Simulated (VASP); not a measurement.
# BAs (P1) in VASP: convergence with ENCUT

Aim: find how far ENCUT must go before the results for BAs settle, at PBE. This setting moves, with any that are tied to it; all else stays.

All numbers are computed with VASP 6.6.1; they aren't measurements. Logs are shortened: lines on timing, memory, paths and dates and some standing lists are left out, and cuts for length are marked.

### 1 The cell of the first run

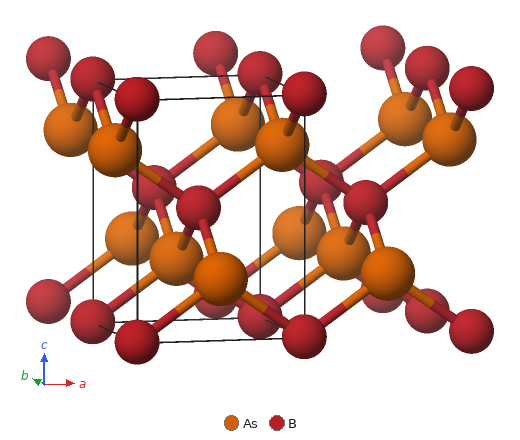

The structure, seen slightly off an axis (arsenic orange, boron red).

The cell isn't the ideal one: atoms moved at random, drawn with an rms of 0.02 Å.

### 2 With ENCUT 200 eV

INCAR reads:

```
SYSTEM = BAs
ALGO     = Fast           ! electronic algorithm
EDIFF    = 1E-6           ! SCF threshold, eV
ENCUT    = 200            ! plane-wave cutoff, eV
GGA      = PE             ! functional
ISIF     = 2              ! what is computed and relaxed
ISMEAR   = 0              ! smearing method
LASPH    = .TRUE.         ! aspherical terms in the spheres
LCHARG   = .FALSE.        ! write CHGCAR
LREAL    = .FALSE.        ! projectors in reciprocal space
LWAVE    = .FALSE.        ! write WAVECAR
NBANDS   = 11             ! bands
NELM     = 100            ! most SCF steps
PREC     = Accurate       ! precision mode
SIGMA    = 0.02           ! smearing width, eV
```

KPOINTS reads:

```
k-points
0
G
  7 7 7
  0 0 0
```

POSCAR reads:

```
BAs
1.0
    0.0000000000      2.3885000000      2.3885000000
    2.3885000000      0.0000000000      2.3885000000
    2.3885000000      2.3885000000      0.0000000000
As B
1 1
Direct
    0.7537530000      0.7443340000      0.7520710000
    0.0061660000     -0.0069410000      0.0032180000
```

Potentials or basis: VASP PAW PBE potentials, release 64 (As, B).

Launch:

```console
> cat potpaw_PBE.64/As/POTCAR potpaw_PBE.64/B/POTCAR > POTCAR
> mpirun -np 1 vasp_std > vasp.out
```

OUTCAR:

```text
SYSTEM = BAs
   EDIFF = 1E-6
   ENCUT = 200
   GGA = PE
   ISIF = 2
   ISMEAR = 0
   LASPH = .TRUE.
   LREAL = .FALSE.
   NELM = 100
   PREC = Accurate

 Found    172 irreducible k-points:

 Following reciprocal coordinates:
            Coordinates               Weight
  0.000000  0.000000  0.000000      1.000000
  0.142857  0.000000  0.000000      2.000000
  0.000000  0.142857  0.000000      2.000000
  0.000000  0.000000  0.142857      2.000000
  0.142857  0.142857  0.142857      2.000000
  0.285714  0.000000  0.000000      2.000000
   k-points           NKPTS =    172   k-points in BZ     NKDIM =    172   number of bands    NBANDS=     11
   number of dos      NEDOS =    301   number of ions     NIONS =      2
   total plane-waves  NPLWV =   4096
   dimension x,y,z NGX =    16 NGY =   16 NGZ =   16
   dimension x,y,z NGXF=    32 NGYF=   32 NGZF=   32
   ions per type =               1   1
   NGX,Y,Z   is equivalent  to a cutoff of   7.87,  7.87,  7.87 a.u.
   NGXF,Y,Z  is equivalent  to a cutoff of  15.75, 15.75, 15.75 a.u.
 SYSTEM =  BAs
   PREC   = accura    normal or accurate (medium, high low for compatibility)
   ISTART =      0    job   : 0-new  1-cont  2-samecut
   ICHARG =      2    charge: 1-file 2-atom 10-const
   ISPIN  =      1    spin polarized calculation?
   LNONCOLLINEAR =      F non collinear calculations
   LSORBIT =      F    spin-orbit coupling
   LASPH  =      T    aspherical Exc in radial PAW
   ENCUT  =  200.0 eV  14.70 Ry    3.83 a.u.   3.90  3.90  3.90*2*pi/ulx,y,z
   NELM   =    100;   NELMIN=  2; NELMDL= -5     # of ELM steps
   EDIFF  = 0.1E-05   stopping-criterion for ELM
   LREAL  =      F    real-space projection
   EDIFFG = 0.1E-04   stopping-criterion for IOM
   NSW    =      0    number of steps for IOM
   IBRION =     -1    ionic relax: 0-MD 1-quasi-New 2-CG
   NFREE  =      0    steps in history (QN), initial steepest desc. (CG)
   ISIF   =      2    stress and relaxation
[... 42 lines left out ...]

 E-fermi :   6.3764     XC(G=0): -10.5858

 val. band max:        6.2579158466   @ k =   0.0000   0.0000   0.0000
 cond. band min:       7.3332616972   @ k =   0.4286   0.0000   0.4286
 fundamental gap:      1.0753458506
 Fermi energy:         6.3763721660

 k-point     1 :       0.0000    0.0000    0.0000
  band No.  band energies     occupation
      1      -9.2811      2.00000
      2       6.1313      2.00000
      3       6.1968      2.00000
      4       6.2579      2.00000
      5       9.4074      0.00000
      6       9.4542      0.00000
      7       9.5049      0.00000
      8      10.7542      0.00000
      9      15.7131      0.00000
     10      19.0954      0.00000
     11      19.0955      0.00000
[... 57 lines left out ...]
 k-point     6 :       0.2857    0.0000    0.0000
  band No.  band energies     occupation
      1      -7.9824      2.00000
      2       0.3748      2.00000
      3       4.8499      2.00000
      4       4.9042      2.00000
      5       9.0962      0.00000
      6      10.9233      0.00000
      7      10.9935      0.00000
      8      14.5210      0.00000
      9      17.4487      0.00000
     10      17.5898      0.00000
     11      17.6121      0.00000

 [... further k-points ...]

------------------------ aborting loop because EDIFF is reached ----------------------------------------

  FORCE on cell =-STRESS in cart. coord.  units (eV):
  Direction    XX          YY          ZZ          XY          YZ          ZX
  --------------------------------------------------------------------------------------
  -------------------------------------------------------------------------------------
  Total       -0.3740450     -0.3752218     -0.3741604     -0.0218871      0.0031437     -0.0683444
  in kB      -21.9901733    -22.0593610    -21.9969609     -1.2867487      0.1848183     -4.0179784
  external PRESSURE =     -22.0154984 kB  Pullay stress =       0.0000000 kB

 VOLUME and BASIS-vectors are now :
 -----------------------------------------------------------------------------
  energy-cutoff  :      200.00
  volume of cell :       27.25
      direct lattice vectors                 reciprocal lattice vectors
     0.000000000  2.388500000  2.388500000    -0.209336404  0.209336404  0.209336404
     2.388500000  0.000000000  2.388500000     0.209336404 -0.209336404  0.209336404
     2.388500000  2.388500000  0.000000000     0.209336404  0.209336404 -0.209336404

 POSITION                                       TOTAL-FORCE (eV/Angst)
 -----------------------------------------------------------------------------------
      3.57416      3.59666      3.57818        -0.006398      0.144128      0.046121
      2.37961      0.02241      2.38665         0.006398     -0.144128     -0.046121
 -----------------------------------------------------------------------------------
    total drift:                               -0.000135      0.000203     -0.000042

  FREE ENERGIE OF THE ION-ELECTRON SYSTEM (eV)
  ---------------------------------------------------
  free  energy   TOTEN  =       -11.1895366179 eV

  energy  without entropy=      -11.1895366179  energy(sigma->0) =      -11.18953662
```

stdout:

```text
POSCAR found type information on POSCAR AsB
 POSCAR found :  2 types and       2 ions
 scaLAPACK will be used
 LDA part: xc-table for (Slater+PW92), standard interpolation
 POSCAR, INCAR and KPOINTS ok, starting setup
 FFT: planning ... GRIDC
 FFT: planning ... GRID_SOFT
 FFT: planning ... GRID
 WAVECAR not read
 entering main loop
```

Wall time 6.6 s (1 thread of Intel Xeon Platinum 8375C at 2.90GHz (Ice Lake), shared host); peak memory 0.11 GiB.

What came out:

| Quantity | Value |
| --- | --- |
| Free energy | -11.1895 eV |
| Largest force | 0.151 eV/Å |
| Band gap on the k mesh | 1.08 eV, indirect (least direct gap 3.15 eV) |

### 3 With ENCUT 250 eV

Changes to INCAR since step 2:

```diff
@@ -3,3 +3,3 @@
 EDIFF    = 1E-6           ! SCF threshold, eV
-ENCUT    = 200            ! plane-wave cutoff, eV
+ENCUT    = 250            ! plane-wave cutoff, eV
 GGA      = PE             ! functional
```

KPOINTS is that of step 2.

POSCAR is that of step 2.

Potentials or basis: VASP PAW PBE potentials, release 64 (As, B).

Launch:

```console
> cat potpaw_PBE.64/As/POTCAR potpaw_PBE.64/B/POTCAR > POTCAR
> mpirun -np 1 vasp_std > vasp.out
```

Wall time 17 s (1 thread of Intel Xeon Platinum 8375C at 2.90GHz (Ice Lake), shared host); peak memory 0.12 GiB.

Results:

- Free energy: -11.3421 eV
- Largest force: 0.150 eV/Å
- Band gap on the k mesh: 1.13 eV, indirect (least direct gap 3.16 eV)

### 4 With ENCUT 300 eV

Changes to INCAR since step 3:

```diff
@@ -3,3 +3,3 @@
 EDIFF    = 1E-6           ! SCF threshold, eV
-ENCUT    = 250            ! plane-wave cutoff, eV
+ENCUT    = 300            ! plane-wave cutoff, eV
 GGA      = PE             ! functional
```

KPOINTS is that of step 3.

POSCAR is that of step 3.

Launch:

```console
> cat potpaw_PBE.64/As/POTCAR potpaw_PBE.64/B/POTCAR > POTCAR
> mpirun -np 1 vasp_std > vasp.out
```

Wall time 20 s (1 thread of Intel Xeon Platinum 8375C at 2.90GHz (Ice Lake), shared host); peak memory 0.13 GiB.

Results:

```yaml
Free_energy: -11.3876 eV
Largest_force: 0.151 eV/Å
Band_gap_on_the_k_mesh: 1.13 eV, indirect (least direct gap 3.16 eV)
```

### 5 With ENCUT 350 eV

Changes to INCAR since step 4:

```diff
@@ -3,3 +3,3 @@
 EDIFF    = 1E-6           ! SCF threshold, eV
-ENCUT    = 300            ! plane-wave cutoff, eV
+ENCUT    = 350            ! plane-wave cutoff, eV
 GGA      = PE             ! functional
```

KPOINTS is that of step 4.

POSCAR is that of step 4.

Launch:

```console
> cat potpaw_PBE.64/As/POTCAR potpaw_PBE.64/B/POTCAR > POTCAR
> mpirun -np 1 vasp_std > vasp.out
```

It took 25 s on 1 thread of Intel Xeon Platinum 8375C at 2.90GHz (Ice Lake), shared host; peak memory 0.15 GiB.

Results:

```
Free energy            : -11.3971 eV
Largest force          : 0.151 eV/Å
Band gap on the k mesh : 1.13 eV, indirect (least direct gap 3.16 eV)
```

### 6 With ENCUT 400 eV

Changes to INCAR since step 5:

```diff
@@ -3,3 +3,3 @@
 EDIFF    = 1E-6           ! SCF threshold, eV
-ENCUT    = 350            ! plane-wave cutoff, eV
+ENCUT    = 400            ! plane-wave cutoff, eV
 GGA      = PE             ! functional
```

KPOINTS is that of step 5.

POSCAR is that of step 5.

Potentials or basis: VASP PAW PBE potentials, release 64 (As, B).

Launch:

```console
> cat potpaw_PBE.64/As/POTCAR potpaw_PBE.64/B/POTCAR > POTCAR
> mpirun -np 1 vasp_std > vasp.out
```

Wall time 19 s (1 thread of Intel Xeon Platinum 8375C at 2.90GHz (Ice Lake), shared host); peak memory 0.16 GiB.

What came out:

```
Free energy            : -11.3987 eV
Pressure               : 3.4 GPa
Largest force          : 0.151 eV/Å
Band gap on the k mesh : 1.13 eV, indirect (least direct gap 3.16 eV)
```

### 7 With ENCUT 450 eV

Changes to INCAR since step 6:

```diff
@@ -3,3 +3,3 @@
 EDIFF    = 1E-6           ! SCF threshold, eV
-ENCUT    = 400            ! plane-wave cutoff, eV
+ENCUT    = 450            ! plane-wave cutoff, eV
 GGA      = PE             ! functional
```

KPOINTS is that of step 6.

POSCAR is that of step 6.

Launch:

```console
> cat potpaw_PBE.64/As/POTCAR potpaw_PBE.64/B/POTCAR > POTCAR
> mpirun -np 1 vasp_std > vasp.out
```

It took 25 s on 1 thread of Intel Xeon Platinum 8375C at 2.90GHz (Ice Lake), shared host; peak memory 0.16 GiB.

Results:

- Free energy: -11.3986 eV
- Pressure: 3.5 GPa
- Largest force: 0.151 eV/Å
- Band gap on the k mesh: 1.13 eV, indirect (least direct gap 3.17 eV)

### 8 With ENCUT 500 eV

Changes to INCAR since step 7:

```diff
@@ -3,3 +3,3 @@
 EDIFF    = 1E-6           ! SCF threshold, eV
-ENCUT    = 450            ! plane-wave cutoff, eV
+ENCUT    = 500            ! plane-wave cutoff, eV
 GGA      = PE             ! functional
```

KPOINTS is that of step 7.

POSCAR is that of step 7.

Launch:

```console
> cat potpaw_PBE.64/As/POTCAR potpaw_PBE.64/B/POTCAR > POTCAR
> mpirun -np 1 vasp_std > vasp.out
```

Wall time 50 s (1 thread of Intel Xeon Platinum 8375C at 2.90GHz (Ice Lake), shared host); peak memory 0.19 GiB.

Results:

```yaml
Free_energy: -11.3990 eV
Pressure: 3.4 GPa
Largest_force: 0.151 eV/Å
Band_gap_on_the_k_mesh: 1.13 eV, indirect (least direct gap 3.16 eV)
```

### 9 With ENCUT 600 eV

Changes to INCAR since step 8:

```diff
@@ -3,3 +3,3 @@
 EDIFF    = 1E-6           ! SCF threshold, eV
-ENCUT    = 500            ! plane-wave cutoff, eV
+ENCUT    = 600            ! plane-wave cutoff, eV
 GGA      = PE             ! functional
```

KPOINTS is that of step 8.

POSCAR is that of step 8.

Potentials or basis: VASP PAW PBE potentials, release 64 (As, B).

Launch:

```console
> cat potpaw_PBE.64/As/POTCAR potpaw_PBE.64/B/POTCAR > POTCAR
> mpirun -np 1 vasp_std > vasp.out
```

Run time: 53 s. Hardware: 1 thread of Intel Xeon Platinum 8375C at 2.90GHz (Ice Lake), shared host; peak memory 0.2 GiB.

Results:

| Quantity | Value |
| --- | --- |
| Free energy | -11.4002 eV |
| Pressure | 3.4 GPa |
| Largest force | 0.151 eV/Å |
| Band gap on the k mesh | 1.13 eV, indirect (least direct gap 3.16 eV) |

### 10 With ENCUT 800 eV

Changes to INCAR since step 9:

```diff
@@ -3,3 +3,3 @@
 EDIFF    = 1E-6           ! SCF threshold, eV
-ENCUT    = 600            ! plane-wave cutoff, eV
+ENCUT    = 800            ! plane-wave cutoff, eV
 GGA      = PE             ! functional
```

KPOINTS is that of step 9.

POSCAR is that of step 9.

Launch:

```console
> cat potpaw_PBE.64/As/POTCAR potpaw_PBE.64/B/POTCAR > POTCAR
> mpirun -np 1 vasp_std > vasp.out
```

It took 54 s on 1 thread of Intel Xeon Platinum 8375C at 2.90GHz (Ice Lake), shared host; peak memory 0.25 GiB.

It converged, with:

```
Free energy            : -11.4010 eV
Pressure               : 3.5 GPa
Largest force          : 0.151 eV/Å
Band gap on the k mesh : 1.13 eV, indirect (least direct gap 3.17 eV)
```

### 11 The series at a glance

```tsv
ENCUT	energy less the tightest run, at zero smearing (meV/atom)	gap on the mesh (eV)	SCF cycles	CPU time (s)	peak memory (GiB)
200 eV	105.71	1.075	13	6.1	0.11
250 eV	29.44	1.126	13	16	0.12
300 eV	6.69	1.132	13	19	0.13
350 eV	1.93	1.132	13	24	0.15
400 eV	1.13	1.133	13	19	0.16
450 eV	1.17	1.133	13	24	0.16
500 eV	0.99	1.133	13	50	0.19
600 eV	0.41	1.133	13	52	0.2
800 eV	0.00	1.133	13	53	0.25
```

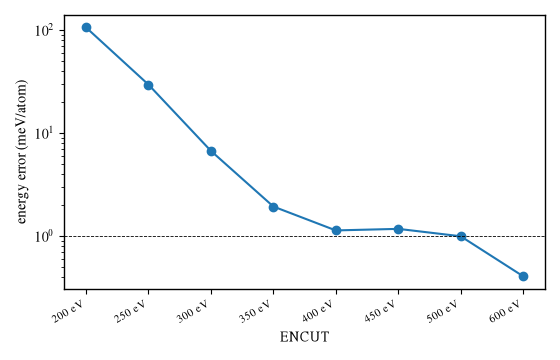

Size of the energy error against the tightest run, which is left out; errors under 0.01 meV/atom are drawn at 0.01, and the dashed line marks 1 meV/atom.

Against the tightest run, the energy stays within 1 meV/atom from 500 eV on; the gap on the mesh stays within 0.01 eV from 250 eV on. The tightest run that finished is the yardstick and may itself not be fully converged.

Caveats: an odd mesh through Γ misses points on the zone boundary, where band edges often lie.
